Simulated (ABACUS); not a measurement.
Electronic-structure run of AlAs

The run: band-structure run of AlAs (2 atoms in the cell). Method and program: Kohn-Sham DFT of a periodic cell, PBEsol, GBRV ultrasoft 1.5 PBE, no spin polarisation (ABACUS 3.10.1).

The structure derives from an entry of the Crystallography Open Database. It belongs to a series of runs on one base structure; here: bands on the converged density.

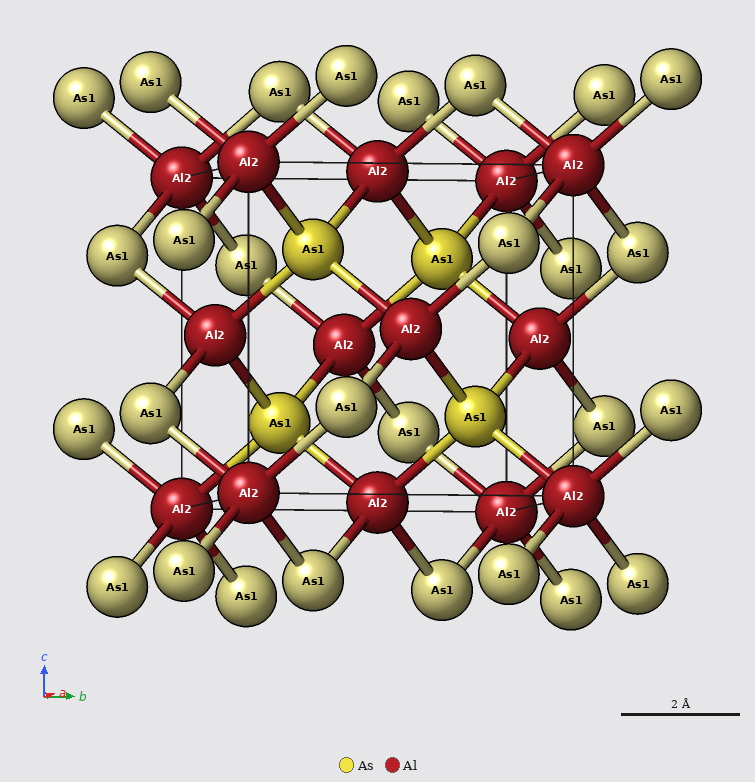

Fig. 1: The structure (ball-and-stick view of the cell 4 times as large as that of the calculation, set on its symmetry axes, seen at an oblique angle; neighbours outside the cell are drawn fainter; atoms are numbered from 1 in the order of the input). Near neighbours in the crystal (not all of them lie inside the picture): As has 4 Al at 2.45 Å; Al has 4 As at 2.45 Å.

Input file
```
INPUT_PARAMETERS
suffix              AlAs
calculation         nscf
basis_type          pw
pseudo_dir          ./
symmetry            -1
dft_functional      pbesol
ecutwfc             40.0
pseudo_rcut         10
nspin               1
nbands              14
ks_solver           dav
smearing_method     fd
smearing_sigma      0.00367493
scf_thr             1e-08
scf_nmax            100
mixing_type         broyden
mixing_beta         0.7
ecutrho             320.0
init_chg            file
pw_diag_thr         1e-07
out_band            1
kpar                4
```

File STRU
```
ATOMIC_SPECIES
As 74.9216 as_pbe_v1.uspp.F.UPF
Al 26.9815 al_pbe_v1.uspp.F.UPF

LATTICE_CONSTANT
1.8897261246

LATTICE_VECTORS
0.0000000000 2.8304000000 2.8304000000
2.8304000000 0.0000000000 2.8304000000
2.8304000000 2.8304000000 0.0000000000

ATOMIC_POSITIONS
Direct

As
0.0
1
0.7500000000 0.7500000000 0.7500000000 1 1 1

Al
0.0
1
0.0000000000 0.0000000000 0.0000000000 1 1 1
```

File KPT
```
K_POINTS
12
Line
0.00000000 0.00000000 0.00000000 10 // G
0.50000000 0.00000000 0.50000000 10 // X
0.50000000 0.25000000 0.75000000 10 // W
0.37500000 0.37500000 0.75000000 10 // K
0.00000000 0.00000000 0.00000000 10 // G
0.50000000 0.50000000 0.50000000 10 // L
0.62500000 0.25000000 0.62500000 10 // U
0.50000000 0.25000000 0.75000000 10 // W
0.50000000 0.50000000 0.50000000 10 // L
0.37500000 0.37500000 0.75000000 1 // K
0.62500000 0.25000000 0.62500000 10 // U
0.50000000 0.00000000 0.50000000 1 // X
```

Launch command:
```bash
OMP_NUM_THREADS=1 mpirun -np 4 abacus > log
```

Output
```
ABACUS v3.10.1

               Atomic-orbital Based Ab-initio Computation at UStc

 ------------------------------------------------------------------------------------

 READING GENERAL INFORMATION
                           global_out_dir = OUT.AlAs/
                           global_in_card = INPUT
                               pseudo_dir = ./
                              orbital_dir =
                                    DSIZE = 4
                                    GSIZE = 1

 READING UNITCELL INFORMATION
                                    ntype = 2
                  lattice constant (Bohr) = 1.88973
              lattice constant (Angstrom) = 1

 READING ATOM TYPE 1
                               atom label = As
                      L=0, number of zeta = 1
                      L=1, number of zeta = 1
                      L=2, number of zeta = 1
             number of atom for this type = 1

 READING ATOM TYPE 2
                               atom label = Al
                      L=0, number of zeta = 1
                      L=1, number of zeta = 1
                      L=2, number of zeta = 1
             number of atom for this type = 1

                        TOTAL ATOM NUMBER = 2
DIRECT COORDINATES
    atom                   x                   y                   z     mag                  vx                  vy                  vz
taud_As1            0.7500000000        0.7500000000        0.7500000000  0.0000        0.0000000000        0.0000000000        0.0000000000
taud_Al1            0.0000000000        0.0000000000        0.0000000000  0.0000        0.0000000000        0.0000000000        0.0000000000

                          Volume (Bohr^3) = 306.034
                             Volume (A^3) = 45.3495

 Lattice vectors: (Cartesian coordinate: in unit of a_0)
                   +0             +2.8304             +2.8304
              +2.8304                  +0             +2.8304
              +2.8304             +2.8304                  +0
 Reciprocal vectors: (Cartesian coordinate: in unit of 2 pi/a_0)
            -0.176653           +0.176653           +0.176653
            +0.176653           -0.176653           +0.176653
            +0.176653           +0.176653           -0.176653
 The esolver type has been set to : ksdft_pw

                PAO radial cut off (Bohr) = 10

 Read in pseudopotential file is as_pbe_v1.uspp.F.UPF
                     pseudopotential type = US
          exchange-correlation functional = PBE
                 nonlocal core correction = 1
                        valence electrons = 5
                                     lmax = 2
                           number of zeta = 2
                     number of projectors = 6
                           L of projector = 0
                           L of projector = 0
                           L of projector = 1
                           L of projector = 1
                           L of projector = 2
                           L of projector = 2
 XC functional updated to : pbesol
          exchange-correlation functional = PBESOL
                PAO radial cut off (Bohr) = 10

 Read in pseudopotential file is al_pbe_v1.uspp.F.UPF
                     pseudopotential type = US
          exchange-correlation functional = PBE
                 nonlocal core correction = 1
                        valence electrons = 3
                                     lmax = 2
                           number of zeta = 2
                     number of projectors = 3
                           L of projector = 0
                           L of projector = 1
                           L of projector = 2
 XC functional updated to : pbesol
          exchange-correlation functional = PBESOL
     initial pseudo atomic orbital number = 8

 SETUP THE ELECTRONS NUMBER
            electron number of element As = 5
      total electron number of element As = 5
            electron number of element Al = 3
      total electron number of element Al = 3
            AUTOSET number of electrons:  = 8
                           occupied bands = 4
                                   NBANDS = 14
                                   NLOCAL = 18

 SETUP THE PLANE WAVE BASIS
 energy cutoff for charge/potential (unit:Ry) = 160
            fft grid for charge/potential = [ 32, 32, 32 ]
                        fft grid division = [ 1, 1, 1 ]
        big fft grid for charge/potential = [ 45, 45, 45 ]
                                     nbxx = 91125
                                     nrxx = 32768

 SETUP PLANE WAVES FOR CHARGE/POTENTIAL
                    number of plane waves = 10417
                         number of sticks = 637

 PARALLEL PW FOR CHARGE/POTENTIAL
     PROC   COLUMNS(POT)             PW
        1            637          10417
 --------------- sum -------------------
        1            637          10417
                            number of |g| = 156
                                  max |g| = 14.355
                                  min |g| = 0

 energy cutoff for dense charge/potential (unit:Ry) = 320
      fft grid for dense charge/potential = [ 45, 45, 45 ]
                                     nrxx = 91125

 SETUP PLANE WAVES FOR dense CHARGE/POTENTIAL
                    number of plane waves = 29603
                         number of sticks = 1261

 PARALLEL PW FOR dense CHARGE/POTENTIAL
     PROC   COLUMNS(POT)             PW
        1           1261          29603
 --------------- sum -------------------
        1           1261          29603
                            number of |g| = 311
                                  max |g| = 28.8036
                                  min |g| = 0

----------- Double Check Mixing Parameters Begin ------------
mixing_type: broyden
mixing_beta: 0.7
mixing_gg0: 1
mixing_gg0_min: 0.1
mixing_ndim: 8
----------- Double Check Mixing Parameters End ------------

 SETUP K-POINTS
                                    nspin = 1
                                   nkstot = 102
K-POINTS DIRECT COORDINATES
 KPOINTS    DIRECT_X    DIRECT_Y    DIRECT_Z  WEIGHT
       1  0.00000000  0.00000000  0.00000000  1.0000
       2  0.05000000  0.00000000  0.05000000  1.0000
       3  0.10000000  0.00000000  0.10000000  1.0000
       4  0.15000000  0.00000000  0.15000000  1.0000
       5  0.20000000  0.00000000  0.20000000  1.0000
       6  0.25000000  0.00000000  0.25000000  1.0000
       7  0.30000000  0.00000000  0.30000000  1.0000
       8  0.35000000  0.00000000  0.35000000  1.0000
       9  0.40000000  0.00000000  0.40000000  1.0000
      10  0.45000000  0.00000000  0.45000000  1.0000
      11  0.50000000  0.00000000  0.50000000  1.0000
      12  0.50000000  0.02500000  0.52500000  1.0000
      13  0.50000000  0.05000000  0.55000000  1.0000
      14  0.50000000  0.07500000  0.57500000  1.0000
      15  0.50000000  0.10000000  0.60000000  1.0000
      16  0.50000000  0.12500000  0.62500000  1.0000
      17  0.50000000  0.15000000  0.65000000  1.0000
      18  0.50000000  0.17500000  0.67500000  1.0000
      19  0.50000000  0.20000000  0.70000000  1.0000
      20  0.50000000  0.22500000  0.72500000  1.0000
      21  0.50000000  0.25000000  0.75000000  1.0000
      22  0.48750000  0.26250000  0.75000000  1.0000
      23  0.47500000  0.27500000  0.75000000  1.0000
      24  0.46250000  0.28750000  0.75000000  1.0000
      25  0.45000000  0.30000000  0.75000000  1.0000
      26  0.43750000  0.31250000  0.75000000  1.0000
      27  0.42500000  0.32500000  0.75000000  1.0000
      28  0.41250000  0.33750000  0.75000000  1.0000
      29  0.40000000  0.35000000  0.75000000  1.0000
      30  0.38750000  0.36250000  0.75000000  1.0000
[... 72 further k points ...]

           k-point number in this process = 26
       minimum distributed K point number = 25

[... K-POINTS CARTESIAN COORDINATES: 26 rows ...]

[... K-POINTS DIRECT COORDINATES: 26 rows ...]

 SETUP PLANE WAVES FOR WAVE FUNCTIONS
     energy cutoff for wavefunc (unit:Ry) = 40
              fft grid for wave functions = [ 32, 32, 32 ]
                    number of plane waves = 1807
                         number of sticks = 199

 PARALLEL PW FOR WAVE FUNCTIONS
     PROC   COLUMNS(POT)             PW
        1            199           1807
 --------------- sum -------------------
        1            199           1807

 SETUP NONLOCAL PSEUDOPOTENTIALS IN PLANE WAVE BASIS
 As non-local projectors:
 projector 1 L=0
 projector 2 L=0
 projector 3 L=1
 projector 4 L=1
 projector 5 L=2
 projector 6 L=2
 Al non-local projectors:
 projector 1 L=0
 projector 2 L=1
 projector 3 L=2
      TOTAL NUMBER OF NONLOCAL PROJECTORS = 27

 Init Non-Local PseudoPotential table :
 Init Non-Local-Pseudopotential done.

                                     npwx = 1316

 Make real space PAO into reciprocal space.
       max mesh points in Pseudopotential = 713
     dq(describe PAO in reciprocal space) = 0.01
                                    max q = 763

 number of pseudo atomic orbitals for As is 2
WARNING: norm of atomic wavefunction # 2 of atomic type As is 0.999959, renormalized

 number of pseudo atomic orbitals for Al is 2
WARNING: norm of atomic wavefunction # 1 of atomic type Al is 0.99999, renormalized
WARNING: norm of atomic wavefunction # 2 of atomic type Al is 0.998788, renormalized

 -------------------------------------------
 NONSELF-CONSISTENT
 -------------------------------------------
                                 init_chg = file
 try to read charge from file
 Read in the charge density: OUT.AlAs//AlAs-CHARGE-DENSITY.restart

 PW ALGORITHM --------------- ION=   1  ELEC=   1--------------------------------
 k(1/102) Iter steps (avg)=15 threshold=1e-07
 k(2/102) Iter steps (avg)=15 threshold=1e-07
 k(3/102) Iter steps (avg)=16 threshold=1e-07
 k(4/102) Iter steps (avg)=16 threshold=1e-07
 k(5/102) Iter steps (avg)=14 threshold=1e-07
 k(6/102) Iter steps (avg)=15 threshold=1e-07
 k(7/102) Iter steps (avg)=17 threshold=1e-07
 k(8/102) Iter steps (avg)=31 threshold=1e-07
 k(9/102) Iter steps (avg)=30 threshold=1e-07
 k(10/102) Iter steps (avg)=17 threshold=1e-07
 k(11/102) Iter steps (avg)=17 threshold=1e-07
 k(12/102) Iter steps (avg)=16 threshold=1e-07
 k(13/102) Iter steps (avg)=16 threshold=1e-07
 k(14/102) Iter steps (avg)=17 threshold=1e-07
 k(15/102) Iter steps (avg)=18 threshold=1e-07
 k(16/102) Iter steps (avg)=25 threshold=1e-07
 k(17/102) Iter steps (avg)=37 threshold=1e-07
 k(18/102) Iter steps (avg)=40 threshold=1e-07
 k(19/102) Iter steps (avg)=31 threshold=1e-07
 k(20/102) Iter steps (avg)=29 threshold=1e-07
 k(21/102) Iter steps (avg)=27 threshold=1e-07
 k(22/102) Iter steps (avg)=27 threshold=1e-07
 k(23/102) Iter steps (avg)=25 threshold=1e-07
 k(24/102) Iter steps (avg)=28 threshold=1e-07
 k(25/102) Iter steps (avg)=27 threshold=1e-07
 k(26/102) Iter steps (avg)=26 threshold=1e-07
[... levels at 26 k points of this process ...]

 Density error is 0.00000000000
                          Error Threshold = 1.00000000000e-07
----------------------------------------------------------
     Energy           Rydberg                 eV
----------------------------------------------------------
 E_KohnSham     -46.6525617052       -634.7406654875
 E_KS(sigma->0) -46.6525616929       -634.7406653201
 E_Harris       -46.6525617052       -634.7406654875
 E_band         0.0378289513         0.5146892866
 E_one_elec     4.0298966025         54.8295561452
 E_Hartree      1.6179973553         22.0139833806
 E_xc           -35.4791687105       -482.7188547667
 E_Ewald        -16.8212869279       -228.8653499118
 E_entropy(-TS) -0.0000000246        -0.0000003348
 E_descf        0.0000000000         0.0000000000
 E_exx          0.0000000000         0.0000000000
 E_Fermi        0.4026512458         5.4783512496
----------------------------------------------------------

 charge density convergence is achieved
 final etot is -634.74066549 eV
 EFERMI = 5.4783512496 eV

 STATE ENERGY(eV) AND OCCUPATIONS    NSPIN == 1
 1/26 kpoint (Cartesian) = 0.0000 0.0000 0.0000 (1291 pws)
       1       -7.12899      0.0196078
       2        4.80102      0.0196078
       3        4.80102      0.0196078
       4        4.80102      0.0196078
       5        6.72596    2.85636e-13
       6        9.04253    2.15941e-33
       7        9.04253    2.15941e-33
       8        9.04253    2.15940e-33
       9        13.4612    8.99935e-72
      10        13.8245    6.29535e-75
      11        13.8245    6.29533e-75
      12        16.1514        0.00000
      13        16.1514        0.00000
      14        16.1514        0.00000

 2/26 kpoint (Cartesian) = 0.0000 0.017665 0.0000 (1307 pws)
       1       -7.09569      0.0196078
       2        4.45184      0.0196078
       3        4.70419      0.0196078
       4        4.70419      0.0196078
       5        7.09322    1.84444e-16
       6        8.91195    2.94167e-32
       7        9.18933    1.14626e-34
       8        9.18933    1.14626e-34
       9        13.3676    5.85540e-71
      10        13.6730    1.30274e-73
      11        13.8691    2.57774e-75
      12        16.2288        0.00000
      13        16.2288        0.00000
      14        16.4506        0.00000

 3/26 kpoint (Cartesian) = 0.0000 0.035331 0.0000 (1299 pws)
       1       -6.99668      0.0196078
       2        3.76280      0.0196078
       3        4.45198      0.0196078
       4        4.45198      0.0196078
       5        7.81128    1.06864e-22
       6        8.58030    2.23471e-29
       7        9.59029    3.77189e-38
       8        9.59029    3.77189e-38
       9        12.5232    1.26266e-63
      10        14.0030    1.77049e-76
      11        14.2161    2.49725e-78
      12        16.4613        0.00000
      13        16.4613        0.00000
      14        16.9478        0.00000

 4/26 kpoint (Cartesian) = 0.0000 0.052996 0.0000 (1307 pws)
       1       -6.83477      0.0196078
       2        3.01017      0.0196078
       3        4.11916      0.0196078
       4        4.11916      0.0196078
       5        8.15418    1.12330e-25
       6        8.48983    1.36467e-28
       7        10.1672    3.67938e-43
       8        10.1672    3.67938e-43
       9        11.7955    2.64469e-57
      10        14.2261    2.04338e-78
      11        14.9922    4.52731e-85
      12        16.8491        0.00000
      13        16.8491        0.00000
      14        17.4331        0.00000

 5/26 kpoint (Cartesian) = 0.0000 0.070661 0.0000 (1307 pws)
       1       -6.61519      0.0196078
       2        2.26383      0.0196078
       3        3.76719      0.0196078
       4        3.76719      0.0196078
       5        7.70917    8.23645e-22
       6        8.76158    5.95149e-31
       7        10.8539    3.98984e-49
       8        10.8539    3.98982e-49
       9        11.6132    1.01440e-55
      10        14.5382    3.97670e-81
      11        15.9056        0.00000
      12        17.3892        0.00000
      13        17.3892        0.00000
      14        17.9588        0.00000

 6/26 kpoint (Cartesian) = 0.0000 0.088327 0.0000 (1299 pws)
       1       -6.34665      0.0196078
       2        1.54715      0.0196078
       3        3.43448      0.0196078
       4        3.43448      0.0196078
       5        7.28552    3.94031e-18
       6        8.47887    1.69926e-28
       7        11.6072    1.14246e-55
       8        11.6072    1.14246e-55
       9        12.1481    2.28948e-60
      10        14.9390    1.31374e-84
      11        16.8773        0.00000
      12        18.0656        0.00000
      13        18.0656        0.00000
      14        18.5837        0.00000

[... levels at 20 further k points ...]

 --------------------------------------------
 !FINAL_ETOT_IS -634.7406654874775 eV
 --------------------------------------------

 Output bands in file: OUT.AlAs/BANDS_1.dat
```

Summary

| quantity | value |
| --- | --- |
| outcome | converged |
| space group (tolerance 0.01 Å) | F-43m (216) |
| electrons treated | 8 |
| Fermi energy of the self-consistent step | 5.456 eV |
| gap on the band path | 1.31 eV |
| hardware | 4 threads of Intel Xeon (Sapphire Rapids), 16 GiB of memory available, shared host |
| wall time | 4.2 s (CPU time 16 s) |
| peak memory | 0.64 GiB |
